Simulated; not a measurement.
System: K.

```xyz
2
Lattice="4.3243 0.0000 0.0000 0.0000 0.0000 -7.6044 -2.1622 4.0268 0.0000" Properties=species:S:1:pos:R:3 pbc="T T T"
K    -0.3255    2.6846   -5.7033
K     2.4877    1.3423   -1.9011
```

Space group P2₁/m; a structure from a database of computed crystals, not necessarily the ambient phase; changed on purpose from its base cell (mode 4 frozen in at -0.350 Å, normal strain along x -0.0700).

Computed with DFT PBEsol, scalar-relativistic, plane waves, PAW.

> Predict the valence pseudo-density and electron localisation function between the atoms.

K–K (4.32 Å): ρ at the midpoint is about 0.02 e/Å³; the ELF is about 0.15 at the midpoint (no shared electron pair shows on this line).

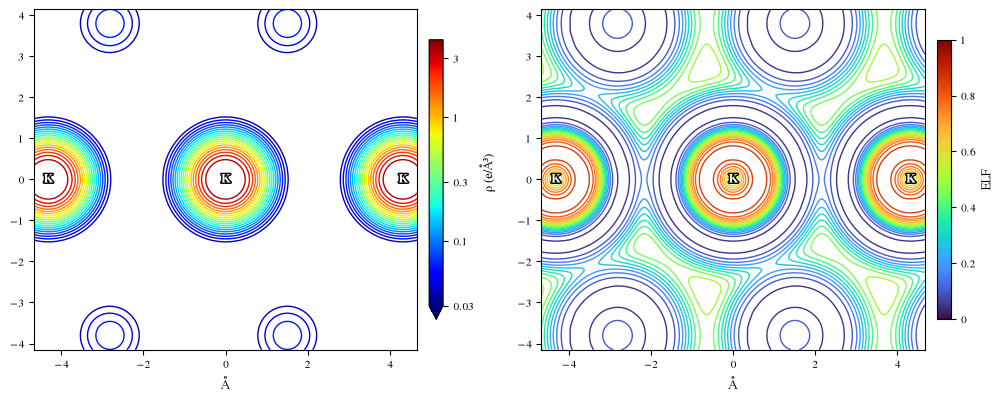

Computed valence pseudo-density and electron localisation function on the (001) plane of the conventional cell, in this order. 

Core electrons are frozen (PAW), and the valence fields are smoothed inside the atomic spheres.

Cost: the PBEsol single point behind this (2 atoms in its input) needed 27 s on one thread of Arm Neoverse V2, with a peak memory of 0.65 GiB. The host was shared with other jobs. The program was a development build.
